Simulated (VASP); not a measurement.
# A series of single points on PtTe

System: PtTe (P6₃/mmc, 4 atoms in the cell).
Method: Kohn-Sham DFT of a periodic cell, PBEsol, VASP PAW PBE potentials, recommended, no spin polarisation (VASP 6.6.1).

The 7 runs differ only in the geometry, by an even scaling of the cell at fixed fractional positions. The structure derives from a Materials Project entry.

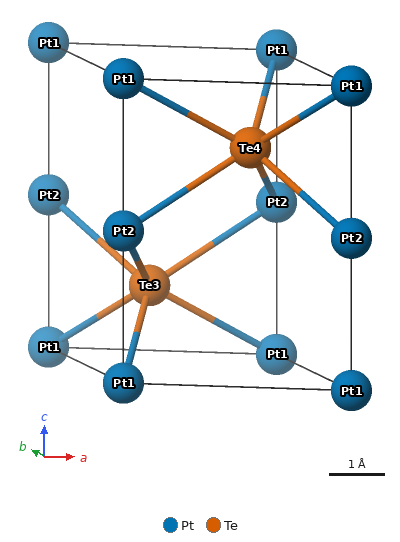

Figure 1. The structure of run 4 (ball-and-stick view of the cell of the calculation, seen slightly off an axis; atoms are numbered from 1 in the order of the input).

**INCAR of run 4**
```
ALGO     = Normal         # electronic algorithm
EDIFF    = 1E-7           # SCF threshold, eV
ENCUT    = 520            # plane-wave cutoff, eV
GGA      = PS             # functional
ISIF     = 2              # what is computed and relaxed
ISMEAR   = -1             # smearing method
LASPH    = T              # aspherical terms in the spheres
LCHARG   = F              # write CHGCAR
LREAL    = F              # projectors in reciprocal space
LWAVE    = F              # write WAVECAR
NBANDS   = 24             # bands
NELM     = 100            # most SCF steps
PREC     = Accurate       # precision mode
SIGMA    = 0.05           # smearing width, eV
```

**KPOINTS of run 4**
```
k-points
0
Gamma
  7 7 5
```

**POSCAR of run 4**
```
TePt
1.0
    4.2628798384      0.0000000000      0.0000000000
   -2.1314399192      3.6917622333      0.0000000000
    0.0000000000      0.0000000000      5.6617710000
Pt Te
2 2
Direct
    0.0000000000      0.0000000000      0.0000000000
    0.0000000000      0.0000000000      0.5000000000
    0.3333333333      0.6666666667      0.2500000000
    0.6666666667      0.3333333333      0.7500000000
```

Command:
```bash
cat potpaw_PBE.64/Pt/POTCAR potpaw_PBE.64/Te/POTCAR > POTCAR
mpirun -np 1 vasp_std > vasp.out
```

Lattice vectors (Å) and fractional positions of run 4:
```
   4.262880    0.000000    0.000000
  -2.131440    3.691762    0.000000
   0.000000    0.000000    5.661771
Pt  0.000000  0.000000  0.000000
Pt  0.000000  0.000000  0.500000
Te  0.333333  0.666667  0.250000
Te  0.666667  0.333333  0.750000
```

Run 2 differs from it as follows:
```diff
-    4.2628798384      0.0000000000      0.0000000000
-   -2.1314399192      3.6917622333      0.0000000000
-    0.0000000000      0.0000000000      5.6617710000
+    4.2052662916      0.0000000000      0.0000000000
+   -2.1026331458      3.6418674381      0.0000000000
+    0.0000000000      0.0000000000      5.5852512009
```

**Results, with one run withheld**

```csv
run,volume per atom (Å³),"free energy per atom, from the lowest run given (meV)",pressure (GPa)
1,20.939,0.64,3.08
2,21.385,?,?
3,21.830,0.00,−2.70
4,22.276,10.76,−5.08
5,22.721,27.75,−7.17
6,23.167,50.19,−9.01
7,23.612,77.43,−10.62
```

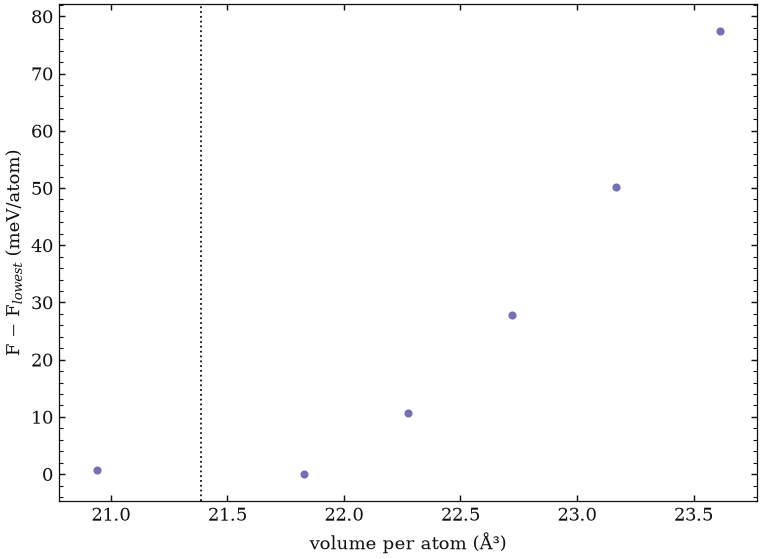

Figure 2. Free energy per atom of the runs given; the dotted line marks run 2.

Fit the runs given and predict run 2.

A cubic polynomial in V^(−2/3) (the Birch–Murnaghan form), fitted to the 6 runs given, misses them by at most 0.02 meV per atom. With x = V^(−2/3) − 0.12586 Å⁻², it reads F = 14.763 − 9375.7 x + 1.1697e+06 x² + 5.3134e+06 x³ (meV per atom). At run 2 it gives −3.69 meV per atom, and the run itself gives −3.70. The slope of the fit gives a pressure −dF/dV of 0.05 GPa there, and the run prints 0.01 GPa. The fit has its minimum at 21.393 Å³ per atom, where V d²F/dV² gives 138 GPa. Cell shape and fractional positions are held, so this is the stiffness under even scaling; the relaxed bulk modulus wasn't computed.

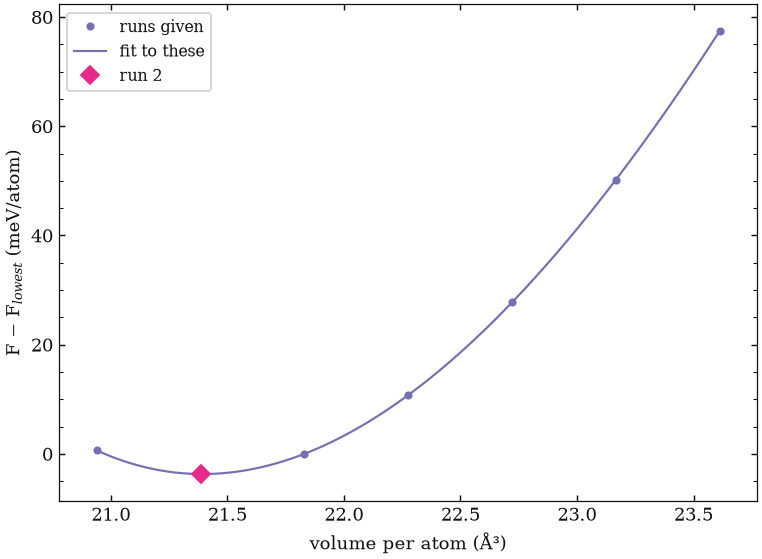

Figure 3. The fit and the withheld run.

**OSZICAR and lines of OUTCAR (run 2)**
```
N       E                     dE             d eps       ncg     rms          rms(c)
DAV:   1     0.159224993642E+03    0.15922E+03   -0.13822E+04  1160   0.117E+03
DAV:   2    -0.153321675676E+02   -0.17456E+03   -0.16060E+03  1344   0.228E+02
DAV:   3    -0.221866532274E+02   -0.68545E+01   -0.67231E+01  1440   0.440E+01
DAV:   4    -0.222767866136E+02   -0.90133E-01   -0.90070E-01  1344   0.560E+00
DAV:   5    -0.222787719949E+02   -0.19854E-02   -0.19853E-02  1464   0.791E-01    0.217E+01
DAV:   6    -0.219403165538E+02    0.33846E+00   -0.97102E-01  1280   0.768E+00    0.128E+01
DAV:   7    -0.218684573228E+02    0.71859E-01   -0.19843E-01  1200   0.351E+00    0.270E+00
DAV:   8    -0.218422320669E+02    0.26225E-01   -0.89528E-02  1272   0.245E+00    0.120E+00
DAV:   9    -0.218424186563E+02   -0.18659E-03   -0.38291E-03  1440   0.334E-01    0.718E-01
DAV:  10    -0.218419973669E+02    0.42129E-03   -0.28375E-03  1232   0.331E-01    0.118E-01
DAV:  11    -0.218419024718E+02    0.94895E-04   -0.22468E-04  1400   0.117E-01    0.104E-01
DAV:  12    -0.218419051087E+02   -0.26369E-05   -0.20084E-05  1312   0.206E-02    0.131E-02
DAV:  13    -0.218419046169E+02    0.49185E-06   -0.21167E-06  1448   0.109E-02    0.829E-03
DAV:  14    -0.218419043817E+02    0.23522E-06   -0.12089E-07   912   0.197E-03    0.364E-03
DAV:  15    -0.218419043750E+02    0.66257E-08   -0.47147E-08   768   0.158E-03
   1 F= -.21841904E+02 E0= -.21831178E+02  d E =-.214527E-01
[... from OUTCAR:]
  free energy    TOTEN  =       -21.84190438 eV
  energy without entropy =      -21.82045163  energy(sigma->0) =      -21.83117800
 E-fermi :   9.5335     XC(G=0): -11.3779     alpha+bet :-14.2396
  free  energy   TOTEN  =       -21.8419043750 eV
  energy  without entropy=      -21.8204516295  energy(sigma->0) =      -21.83117800
```

Notes: Spin–orbit coupling is left out, which matters for Pt.

Wall time of the runs with 4 atoms in the input: PBEsol single point, 42 s; PBEsol equation of state (6 runs), 41 to 46 s each. They ran on one MPI rank of Intel Xeon Platinum 8488C (Sapphire Rapids). Each time covers all that its run computed. The hosts were shared with other jobs.
